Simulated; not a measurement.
Consider TaSi2.

Input

```
crystal:
  lattice:
    - [4.78, 0.0, 0.0]
    - [-2.39, 4.1396014301, 0.0]
    - [0.0, 0.0, 6.564]
  atoms:
    - { symbol: Ta, position: [0.0, 0.5, 0.1666666667] }
    - { symbol: Ta, position: [0.5, 0.5, 0.8333333333] }
    - { symbol: Ta, position: [0.5, 0.0, 0.5] }
    - { symbol: Si, position: [0.3333, 0.16665, 0.1666666667] }
    - { symbol: Si, position: [0.16665, 0.83335, 0.8333333333] }
    - { symbol: Si, position: [0.83335, 0.6667, 0.5] }
    - { symbol: Si, position: [0.6667, 0.83335, 0.1666666667] }
    - { symbol: Si, position: [0.83335, 0.16665, 0.8333333333] }
    - { symbol: Si, position: [0.16665, 0.3333, 0.5] }
hamiltonian:
  xc: hse06
  pseudopotentials: { kind: paw }
kpoints:
  mp_grid: { grid: [4, 4, 4] }
scf:
  occupations: { method: fermi_dirac, width: 0.05 }
output:
  forces: true
  stress: true
  eigenvalues: true
  write_density: true
  write_potential: true
  elf: true
  volumetric_format: npy
```

Below, planes, directions and counts refer to the conventional cell (a = 4.78 Å, b = 4.78 Å, c = 6.56 Å, α = 90.00°, β = 90.00°, γ = 120.00°).

Space group P6₂22; not relaxed (largest force 1.0 eV/Å).

Theory: Kohn-Sham DFT of a periodic cell, HSE06, built-in PAW.

**Predict the valence pseudo-density and electron localisation function between the atoms.**

Ta–Si (2.76 Å): the density is about 0.33 e/Å³ at the midpoint; the ELF peaks at about 0.75 in the valence shell of Si, 0.9 Å from its nucleus, and is about 0.40 at the midpoint.

**Does the calculation make it a metal, or give it a gap?**

It has no gap at the Fermi level at this level of theory.

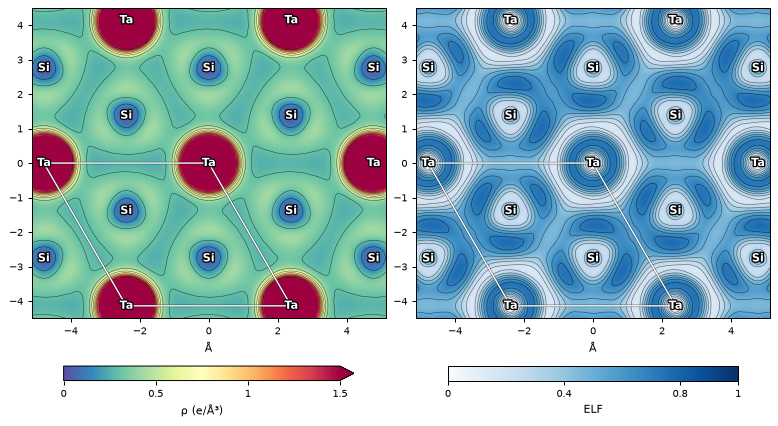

Computed valence pseudo-density and electron localisation function on the (001) plane of the conventional cell, in this order. 

The density is the valence pseudo-density of a PAW calculation; it isn't the true density close to the nuclei.

Time and hardware: the HSE06 single point behind this (9 atoms in its input) needed 79 s of wall time on one NVIDIA H100 GPU, with 2 threads of AMD EPYC 7R13 (Zen 3). The host was shared with other jobs. The program was a development build.
